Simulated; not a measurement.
Consider HfO$_{2}$.

The calculation's input:

```
crystal:
  lattice:
    - [5.1129138024, 0.0, 0.0]
    - [0.0, 4.9025969881, 0.0]
    - [0.0, 0.0, 4.9299483645]
  atoms:
    - { symbol: Hf, position: [0.966994, 0.73252082, 0.74144035] }
    - { symbol: Hf, position: [0.533006, 0.73252082, 0.24144035] }
    - { symbol: Hf, position: [0.466994, 0.26747918, 0.74144035] }
    - { symbol: Hf, position: [0.033006, 0.26747918, 0.24144035] }
    - { symbol: O, position: [0.63212745, 0.9286454, 0.87926726] }
    - { symbol: O, position: [0.86787255, 0.9286454, 0.37926726] }
    - { symbol: O, position: [0.23394852, 0.53988305, 0.49229239] }
    - { symbol: O, position: [0.26605148, 0.53988305, 0.99229239] }
    - { symbol: O, position: [0.76605148, 0.46011695, 0.99229239] }
    - { symbol: O, position: [0.73394852, 0.46011695, 0.49229239] }
    - { symbol: O, position: [0.13212745, 0.0713546, 0.87926726] }
    - { symbol: O, position: [0.36787255, 0.0713546, 0.37926726] }
hamiltonian:
  xc: pbe
  pseudopotentials: { kind: paw }
kpoints:
  mp_grid: { grid: [5, 6, 5] }
scf:
  occupations: { method: fermi_dirac, width: 0.05 }
output:
  forces: true
  stress: true
  eigenvalues: true
  write_density: true
  write_potential: true
  elf: true
  volumetric_format: npy
```

Run with:

```sh
dft run input.yaml --threads 4 --pin off --max-ram 11264MiB --backend cpu --events-out ev --progress --plain --runs-dir out
```

Below, planes, directions and counts refer to the conventional cell (a = 5.11 Å, b = 4.90 Å, c = 4.93 Å, α = 90.00°, β = 90.00°, γ = 90.00°).

Space group Pca2₁; a cell that goes back to a database of computed crystals (as listed there, or changed since), not necessarily the ambient phase; not relaxed (largest force 0.4 eV/Å); computed pressure about 29 GPa in this cell.

Theory: Kohn-Sham DFT of a periodic cell, PBE, built-in PAW.

> What can the converged valence pseudo-density and electron localisation function tell about the bonding?

Hf–O (1.98 Å): ρ at the midpoint is about 1 e/Å³; the ELF peaks at about 0.85 in the valence shell of O, 0.6 Å from its nucleus, and drops to about 0.20 between the two atoms: no localised pair shows between them.
Hf–O (2.06 Å): the density is about 0.81 e/Å³ at the midpoint; the ELF peaks at about 0.85 in the valence shell of O, 0.6 Å from its nucleus, and drops to about 0.20 between the two atoms; no shared electron pair shows on this line.
Hf–O (2.18 Å): the density is about 0.58 e/Å³ at the midpoint; the ELF peaks at about 0.85 in the valence shell of O, 0.6 Å from its nucleus, and drops to about 0.15 between the two atoms: no localised pair shows between them.

> Does the calculation give a band gap?

It is gapped, with a Kohn–Sham gap of 4.7 eV on the k-point mesh, an upper bound to the gap of this method.

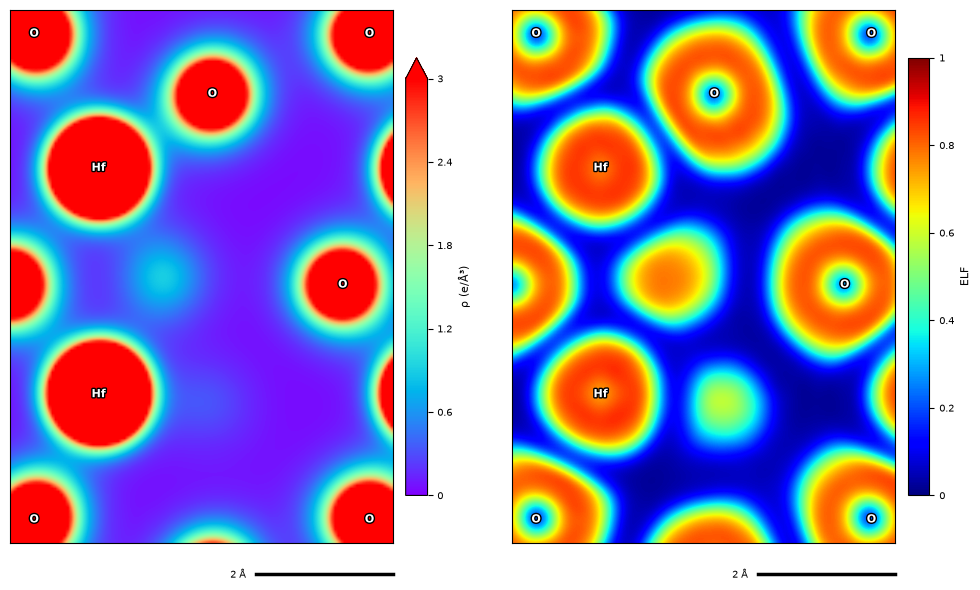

Computed valence pseudo-density and electron localisation function on the (101̄) plane of the conventional cell, in this order. Atoms just off the plane (O, 0.8 Å away) can leave unmarked features too.

Core electrons are frozen (PAW), and the valence fields are smoothed inside the atomic spheres.

Run time: a run of the PBE single point behind this (12 atoms in its input) took 18 s (wall time) on 4 threads of Arm Neoverse V1, with a peak memory of 0.69 GiB. The host was shared, so the time is rough. The program was a development build.
